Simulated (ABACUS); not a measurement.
Sb: geometry relaxation (part 1 of 2)

The run: geometry relaxation of Sb (2 atoms in the cell). Method and program: Kohn-Sham DFT of a periodic cell, PBE, SSSP 1.3 efficiency PBE, no spin polarisation (ABACUS 3.10.1).

The structure derives from an entry of the Crystallography Open Database.

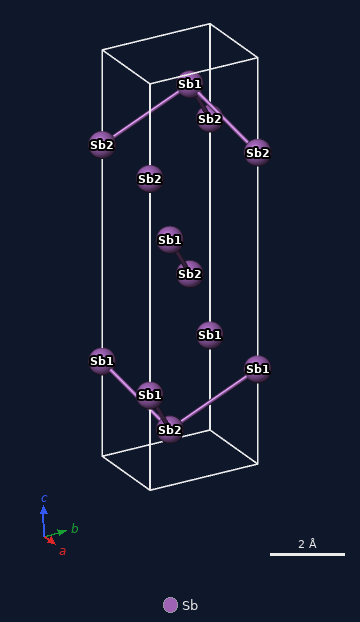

The input geometry (ball-and-stick view of the cell 3 times as large as that of the calculation, set on its symmetry axes, seen slightly off an axis; atoms are numbered from 1 in the order of the input).

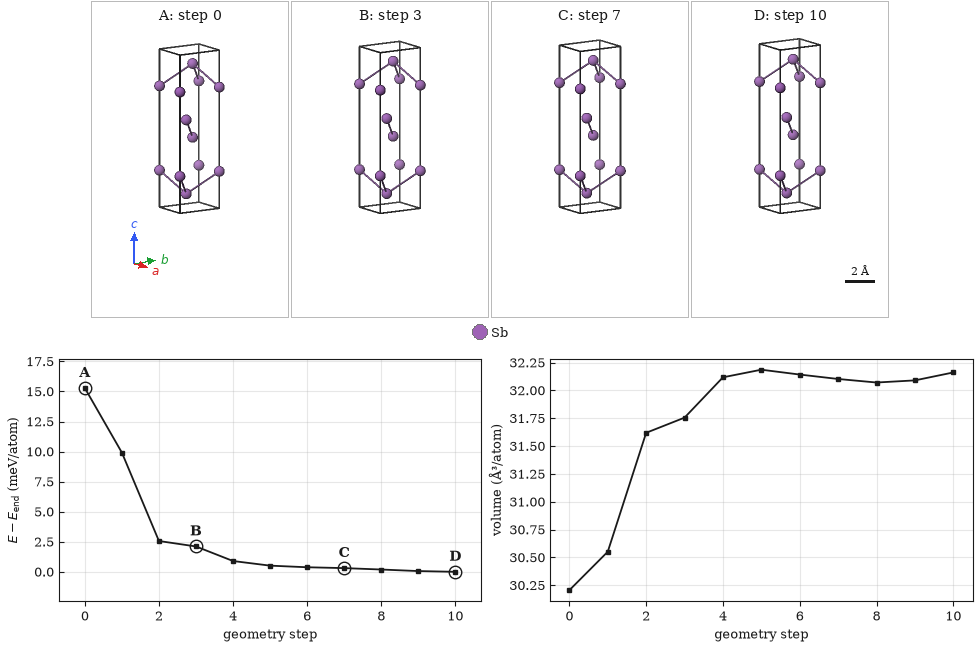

Frames of the relaxation (ball-and-stick view of the cell 3 times as large as that of the calculation, set on its symmetry axes, seen slightly off an axis) above the curves, on which the letters mark them (steps are counted from 0).

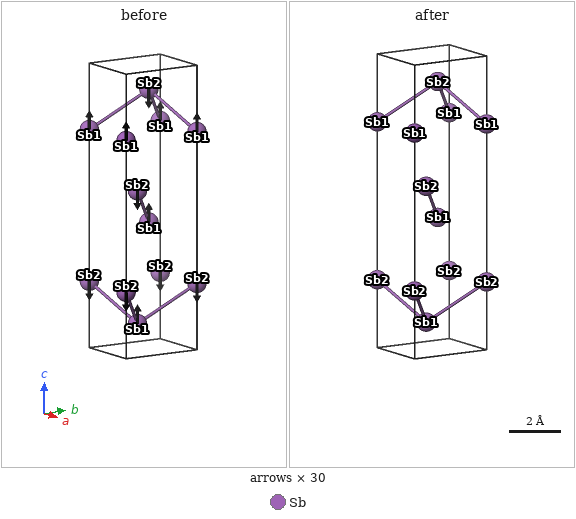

Before (left) and after (right) the relaxation, at one scale (ball-and-stick view of the cell 3 times as large as that of the calculation, set on its symmetry axes, seen slightly off an axis). The black arrows give the displacements (without the part carried along by the change of the cell), magnified 30 times. After 10 geometry steps the energy has fallen by 15.3 meV per atom. The largest force component goes from 0.063 to 0.0067 eV/Å. Pressure: 2.82 GPa at the start and 0.09 GPa at the end. The largest moves relative to the cell, 0.026 Å, are those of Sb1 and Sb2. Cell: a = b 4.308 → 4.375 Å (+1.6 %), c 11.274 → 11.640 Å (+3.2 %). Volume +6.5 %. Distances before and after: Sb1–Sb2 2.908 → 2.940 Å. The space group stays R-3m (No. 166). (Atoms are counted from 1 in the order of the input.)

These pictures come from the run below.

**The input**
```python
"""Relaxation by an ASE optimiser with ABACUS as a small file-based calculator."""
import re
import subprocess
import numpy as np
from ase.calculators.calculator import Calculator, all_changes
from ase.filters import FrechetCellFilter
from ase.io import read
from ase.optimize import BFGS
from ase.stress import full_3x3_to_voigt_6_stress
from ase.units import Bohr, GPa

atoms = read("Sb.cif")
atoms = atoms[(-atoms.numbers).argsort(kind="stable")]  # ABACUS lists atoms element by element
pseudo = {'Sb': 'sb_pbe_v1.4.uspp.F.UPF'}
orbital = {}
magmoms = None
kmesh = [6, 6, 6]
params = {
    'suffix': 'Sb',
    'calculation': 'scf',
    'basis_type': 'pw',
    'pseudo_dir': './',
    'symmetry': 1,
    'dft_functional': 'pbe',
    'ecutwfc': 55,
    'pseudo_rcut': 10,
    'nspin': 1,
    'nbands': 19,
    'ks_solver': 'dav',
    'smearing_method': 'fd',
    'smearing_sigma': 0.00367493,
    'scf_thr': 1e-08,
    'scf_nmax': 100,
    'mixing_type': 'broyden',
    'mixing_beta': 0.7,
    'cal_force': 1,
    'cal_stress': 1,
    'ecutrho': 440,
    'kpar': 4,
}


def write_input(atoms):
    symbols = atoms.get_chemical_symbols()
    elements = list(dict.fromkeys(symbols))
    lines = ["ATOMIC_SPECIES"] + [f"{e} {atoms.get_masses()[symbols.index(e)]:.4f} {pseudo[e]}" for e in elements]
    if orbital:
        lines += ["", "NUMERICAL_ORBITAL"] + [orbital[e] for e in elements]
    lines += ["", "LATTICE_CONSTANT", f"{1 / Bohr:.10f}", "", "LATTICE_VECTORS"]
    lines += [" ".join(f"{x:.10f}" for x in v) for v in atoms.cell]
    lines += ["", "ATOMIC_POSITIONS", "Direct"]
    for e in elements:
        lines += ["", e, "0.0", str(symbols.count(e))]
        for i, p in enumerate(atoms.get_scaled_positions(wrap=False)):
            if symbols[i] == e:
                mag = "" if magmoms is None else " mag " + " ".join(str(x) for x in (magmoms[i] if isinstance(magmoms[i], list) else [magmoms[i]]))
                lines.append(" ".join(f"{x:.10f}" for x in p) + " 1 1 1" + mag)
    open("STRU", "w").write("\n".join(lines) + "\n")
    open("KPT", "w").write("K_POINTS\n0\nGamma\n%d %d %d 0 0 0\n" % tuple(kmesh))
    open("INPUT", "w").write("INPUT_PARAMETERS\n" + "".join(f"{k:<20s}{v}\n" for k, v in params.items()))


class Abacus(Calculator):
    implemented_properties = ["energy", "free_energy", "forces", "stress"]

    def calculate(self, atoms=None, properties=("energy",), system_changes=all_changes):
        super().calculate(atoms, properties, system_changes)
        write_input(self.atoms)
        subprocess.run(['mpirun', '-np', '4', 'abacus'], check=True)
        log = open("OUT.Sb/running_scf.log").read()
        if "charge density convergence is achieved" not in log:
            raise RuntimeError("SCF not converged")
        rows = lambda title, n: np.array([l.split()[-3:] for l in log.split(title)[-1].split("\n")[2:2 + n]], float)
        energy = float(re.findall(r"FINAL_ETOT_IS (\S+)", log)[-1])
        stress = -rows("TOTAL-STRESS", 3) / 10 * GPa  # ABACUS prints kbar, compression positive
        self.results = dict(energy=energy, free_energy=energy, forces=rows("TOTAL-FORCE", len(self.atoms)), stress=full_3x3_to_voigt_6_stress(stress))


atoms.calc = Abacus()
opt = BFGS(FrechetCellFilter(atoms), logfile="opt.log", trajectory="relax.traj")
print("optimiser converged:", opt.run(fmax=0.03, steps=60))
```

**File Sb.cif**
```
data_Sb
_cell_length_a 4.50666183
_cell_length_b 4.50666183
_cell_length_c 4.50666183
_cell_angle_alpha 57.11017317
_cell_angle_beta 57.11017317
_cell_angle_gamma 57.11017317
_space_group_name_H-M_alt 'P1'
_space_group_name_Hall 'P 1'
_space_group_IT_number 1
loop_
_space_group_symop_operation_xyz
'x,y,z'
loop_
_atom_site_label
_atom_site_type_symbol
_atom_site_symmetry_multiplicity
_atom_site_Wyckoff_symbol
_atom_site_fract_x
_atom_site_fract_y
_atom_site_fract_z
_atom_site_occupancy
Sb1 Sb 1 a 0.7665100000 0.7665100000 0.7665100000 1
Sb2 Sb 1 a 0.2334900000 0.2334900000 0.2334900000 1
```

**File INPUT**
```
INPUT_PARAMETERS
suffix              Sb
calculation         scf
basis_type          pw
pseudo_dir          ./
symmetry            1
dft_functional      pbe
ecutwfc             55
pseudo_rcut         10
nspin               1
nbands              19
ks_solver           dav
smearing_method     fd
smearing_sigma      0.00367493
scf_thr             1e-08
scf_nmax            100
mixing_type         broyden
mixing_beta         0.7
cal_force           1
cal_stress          1
ecutrho             440
kpar                4
```

**File STRU**
```
ATOMIC_SPECIES
Sb 121.7600 sb_pbe_v1.4.uspp.F.UPF

LATTICE_CONSTANT
1.8897261258

LATTICE_VECTORS
4.6297127698 0.0289214133 0.0200242878
2.5383372367 3.8719401921 0.0200242878
2.5383372367 1.3813662376 3.6172018386

ATOMIC_POSITIONS
Direct

Sb
0.0
2
0.7687190941 0.7687190941 0.7687190941 1 1 1
0.2312809059 0.2312809059 0.2312809059 1 1 1
```

**File KPT**
```
K_POINTS
0
Gamma
6 6 6 0 0 0
```

Launch command:
```bash
OMP_NUM_THREADS=1 python run_abacus.py > log
```

**The program's output**
```
ABACUS v3.10.1

               Atomic-orbital Based Ab-initio Computation at UStc

 ------------------------------------------------------------------------------------

 READING GENERAL INFORMATION
                           global_out_dir = OUT.Sb/
                           global_in_card = INPUT
                               pseudo_dir = ./
                              orbital_dir =
                                    DSIZE = 4
                                    GSIZE = 1

 READING UNITCELL INFORMATION
                                    ntype = 1
                  lattice constant (Bohr) = 1.88973
              lattice constant (Angstrom) = 1

 READING ATOM TYPE 1
                               atom label = Sb
                      L=0, number of zeta = 1
                      L=1, number of zeta = 1
                      L=2, number of zeta = 1
             number of atom for this type = 2

                        TOTAL ATOM NUMBER = 2
DIRECT COORDINATES
    atom                   x                   y                   z     mag                  vx                  vy                  vz
taud_Sb1            0.7687190941        0.7687190941        0.7687190941  0.0000        0.0000000000        0.0000000000        0.0000000000
taud_Sb2            0.2312809059        0.2312809059        0.2312809059  0.0000        0.0000000000        0.0000000000        0.0000000000

                          Volume (Bohr^3) = 434.074
                             Volume (A^3) = 64.323

 Lattice vectors: (Cartesian coordinate: in unit of a_0)
             +4.62971          +0.0289214          +0.0200243
             +2.53834            +3.87194          +0.0200243
             +2.53834            +1.38137             +3.6172
 Reciprocal vectors: (Cartesian coordinate: in unit of 2 pi/a_0)
            +0.217308           -0.141953          -0.0982837
          -0.00119636           +0.259561          -0.0982837
          -0.00119636        -0.000651061           +0.277545
 The esolver type has been set to : ksdft_pw

                PAO radial cut off (Bohr) = 10

 Read in pseudopotential file is sb_pbe_v1.4.uspp.F.UPF
                     pseudopotential type = US
          exchange-correlation functional = PBE
                 nonlocal core correction = 1
                        valence electrons = 15
                                     lmax = 2
                           number of zeta = 3
                     number of projectors = 6
                           L of projector = 0
                           L of projector = 0
                           L of projector = 1
                           L of projector = 1
                           L of projector = 2
                           L of projector = 2
     initial pseudo atomic orbital number = 18

 SETUP THE ELECTRONS NUMBER
            electron number of element Sb = 15
      total electron number of element Sb = 30
            AUTOSET number of electrons:  = 30
                           occupied bands = 15
                                   NBANDS = 19
                                   NLOCAL = 18

%%%%%%%%%%%%%%%%%%%%%%%%%%%%%%%%%%%%%%%%%%%%%%%%%%%%%%%%%%%%%%%%%%%%%%%%%%%%%%%%%%%%%%%%%%%%%%%%%%%%%%%%%%
 Warning: the number of valence electrons in pseudopotential > 5 for Sb: [Kr] 4d10 5s2 5p3
 Pseudopotentials with additional electrons can yield (more) accurate outcomes, but may be less efficient.
 If you're confident that your chosen pseudopotential is appropriate, you can safely ignore this warning.
%%%%%%%%%%%%%%%%%%%%%%%%%%%%%%%%%%%%%%%%%%%%%%%%%%%%%%%%%%%%%%%%%%%%%%%%%%%%%%%%%%%%%%%%%%%%%%%%%%%%%%%%%%

 SETUP THE PLANE WAVE BASIS
 energy cutoff for charge/potential (unit:Ry) = 220
            fft grid for charge/potential = [ 45, 45, 45 ]
                        fft grid division = [ 1, 1, 1 ]
        big fft grid for charge/potential = [ 60, 60, 60 ]
                                     nbxx = 216000
                                     nrxx = 91125

 SETUP PLANE WAVES FOR CHARGE/POTENTIAL
                    number of plane waves = 23975
                         number of sticks = 1123

 PARALLEL PW FOR CHARGE/POTENTIAL
     PROC   COLUMNS(POT)             PW
        1           1123          23975
 --------------- sum -------------------
        1           1123          23975
                            number of |g| = 1763
                                  max |g| = 19.8962
                                  min |g| = 0

 energy cutoff for dense charge/potential (unit:Ry) = 440
      fft grid for dense charge/potential = [ 60, 60, 60 ]
                                     nrxx = 216000

 SETUP PLANE WAVES FOR dense CHARGE/POTENTIAL
                    number of plane waves = 67741
                         number of sticks = 2233

 PARALLEL PW FOR dense CHARGE/POTENTIAL
     PROC   COLUMNS(POT)             PW
        1           2233          67741
 --------------- sum -------------------
        1           2233          67741
                            number of |g| = 4603
                                  max |g| = 39.7984
                                  min |g| = 0

----------- Double Check Mixing Parameters Begin ------------
mixing_type: broyden
mixing_beta: 0.7
mixing_gg0: 1
mixing_gg0_min: 0.1
mixing_ndim: 8
----------- Double Check Mixing Parameters End ------------

 LATTICE VECTORS: (CARTESIAN COORDINATE: IN UNIT OF A0)
             +4.62971          +0.0289214          +0.0200243
             +2.53834            +3.87194          +0.0200243
             +2.53834            +1.38137             +3.6172
                       right hand lattice = 1
                                   NORM_A = 4.62985
                                   NORM_B = 4.62985
                                   NORM_C = 4.62985
                           ALPHA (DEGREE) = 56.3938
                           BETA  (DEGREE) = 56.3938
                           GAMMA (DEGREE) = 56.3938

 The lattice vectors have been changed (STRU_SIMPLE.cif)

(for optimal symmetric configuration:)
                             BRAVAIS TYPE = 7
                     BRAVAIS LATTICE NAME = 07. Rhombohedral (Trigonal) cell
                                    ibrav = 7
                                    IBRAV = 7
                                  BRAVAIS = TRIGONAL (RHOMBOEDRIC) CELL
                       LATTICE CONSTANT A = 4.62985
                               COS(ALPHA) = 0.553482
Original cell was already a primitive cell.
                        ROTATION MATRICES = 12
              PURE POINT GROUP OPERATIONS = 12
                   SPACE GROUP OPERATIONS = 12
                                       C2 = 3
                                       C3 = 2
                                       C4 = 0
                                       C6 = 0
                                       S1 = 3
                                       S3 = 0
                                       S4 = 0
                                       S6 = 2
                              POINT GROUP = D_3d
                                       C2 = 3
                                       C3 = 2
                                       C4 = 0
                                       C6 = 0
                                       S1 = 3
                                       S3 = 0
                                       S4 = 0
                                       S6 = 2
               POINT GROUP IN SPACE GROUP = D_3d

 SETUP K-POINTS
                                    nspin = 1
                   Input type of k points = Monkhorst-Pack(Gamma)
                                   nkstot = 216
                       right hand lattice = 1
(for reciprocal lattice: )
                             BRAVAIS TYPE = 7
                     BRAVAIS LATTICE NAME = 07. Rhombohedral (Trigonal) cell
                                    ibrav = 7
                       right hand lattice = 1
(for k-lattice: )
                             BRAVAIS TYPE = 7
                     BRAVAIS LATTICE NAME = 07. Rhombohedral (Trigonal) cell
                                    ibrav = 7
                       right hand lattice = 1
                        ROTATION MATRICES = 12
                               nkstot_ibz = 32
K-POINTS REDUCTION ACCORDING TO SYMMETRY
     IBZ    DIRECT_X    DIRECT_Y    DIRECT_Z  WEIGHT  ibz2bz
       1  0.00000000  0.00000000  0.00000000  0.0046       0
       2  0.16666667  0.00000000  0.00000000  0.0278       1
       3  0.33333333  0.00000000  0.00000000  0.0278       2
       4  0.50000000  0.00000000  0.00000000  0.0139       3
       5  0.16666667  0.16666667  0.00000000  0.0278       7
       6  0.33333333  0.16666667  0.00000000  0.0556       8
       7  0.50000000  0.16666667  0.00000000  0.0556       9
       8 -0.16666667  0.33333333  0.00000000  0.0556      10
       9 -0.16666667  0.16666667  0.00000000  0.0278      11
      10  0.33333333  0.33333333  0.00000000  0.0278      14
      11  0.50000000  0.33333333  0.00000000  0.0556      15
      12 -0.33333333  0.33333333  0.00000000  0.0278      16
      13  0.50000000  0.50000000  0.00000000  0.0139      21
      14  0.16666667  0.16666667  0.16666667  0.0093      43
      15  0.33333333  0.16666667  0.16666667  0.0278      44
      16  0.50000000  0.16666667  0.16666667  0.0278      45
      17 -0.33333333  0.16666667  0.16666667  0.0278      46
      18 -0.16666667  0.16666667  0.16666667  0.0278      47
      19  0.33333333  0.33333333  0.16666667  0.0278      50
      20  0.50000000  0.33333333  0.16666667  0.0556      51
      21 -0.33333333  0.16666667  0.33333333  0.0556      52
      22 -0.16666667  0.33333333  0.16666667  0.0556      53
      23  0.50000000  0.50000000  0.16666667  0.0278      57
      24  0.50000000  0.33333333 -0.16666667  0.0556      58
      25 -0.16666667  0.50000000  0.16666667  0.0278      59
      26  0.33333333  0.33333333 -0.16666667  0.0278      64
      27  0.33333333  0.33333333  0.33333333  0.0093      86
      28  0.50000000  0.33333333  0.33333333  0.0278      87
      29 -0.33333333  0.33333333  0.33333333  0.0278      88
      30  0.50000000  0.50000000  0.33333333  0.0278      93
[... 2 further k points ...]

                               nkstot now = 32
[... K-POINTS DIRECT COORDINATES: 32 rows ...]

           k-point number in this process = 8
       minimum distributed K point number = 8
[... stars of the k points ...]

[... K-POINTS CARTESIAN COORDINATES: 8 rows ...]

[... K-POINTS DIRECT COORDINATES: 8 rows ...]

 SETUP PLANE WAVES FOR WAVE FUNCTIONS
     energy cutoff for wavefunc (unit:Ry) = 55
              fft grid for wave functions = [ 45, 45, 45 ]
                    number of plane waves = 3571
                         number of sticks = 313

 PARALLEL PW FOR WAVE FUNCTIONS
     PROC   COLUMNS(POT)             PW
        1            313           3571
 --------------- sum -------------------
        1            313           3571

 SETUP NONLOCAL PSEUDOPOTENTIALS IN PLANE WAVE BASIS
 Sb non-local projectors:
 projector 1 L=0
 projector 2 L=0
 projector 3 L=1
 projector 4 L=1
 projector 5 L=2
 projector 6 L=2
      TOTAL NUMBER OF NONLOCAL PROJECTORS = 36

 Init Non-Local PseudoPotential table :
 Init Non-Local-Pseudopotential done.

                                     npwx = 3008
```
